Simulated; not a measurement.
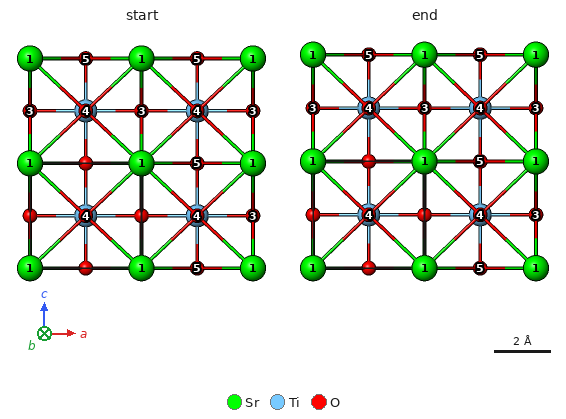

The structure of solid SrTiO$_{3}$ (set up in P4/mmm) before (left) and after (right) a relaxation, at one scale.

A ball-and-stick model of the cell of the calculation, repeated 2 × 1 × 2 with one cell outlined, seen along the b axis.

Case: film's bulk on the substrate's plane, third vector and atoms relaxed.

Level of theory: DFT PBEsol, scalar-relativistic, plane waves, PAW. Set-up: plane-wave cutoff 420 eV; k-point mesh 9 × 9 × 9; occupations gaussian; smearing width 0.02 eV; no spin polarisation; cell relaxed at fixed a, b, gamma; force threshold 0.01 eV/Å; at most 50 steps.

> Summarise the run.

Over 4 accepted moves (6 points after the start) the energy falls by 4.8 meV per atom. All forces vanish by symmetry, so only the cell relaxes. The pressure goes from −2.91 to −6.36 GPa. At 2 points the geometry stayed and the basis and grid were re-selected for the new cell (energy shift of 1.0 meV per atom at most each time). The atoms keep their places relative to the cell (all moves are under 0.005 Å). The drawn cell changes as follows: a = b unchanged at 4.001 Å, c 3.764 → 3.832 Å (+1.8 %); the volume changes by +1.8 %. Among the contacts that change: O–Ti 1.882 → 1.916 Å, O–Sr 2.746 → 2.770 Å, Sr–Ti 3.398 → 3.417 Å. The space group stays P4/mmm (No. 123).

The PBEsol cell relaxation behind this (5 atoms in its input) needed 14 s of wall time on 4 threads of AMD EPYC 7R43 (Zen 3), with a peak memory of 0.5 GiB. Command: `dft run input.yaml --threads 4 --pin off --max-ram 8192MiB --backend cpu --events-out ev --progress --plain --runs-dir out`. The host was shared, and the program was a development build.
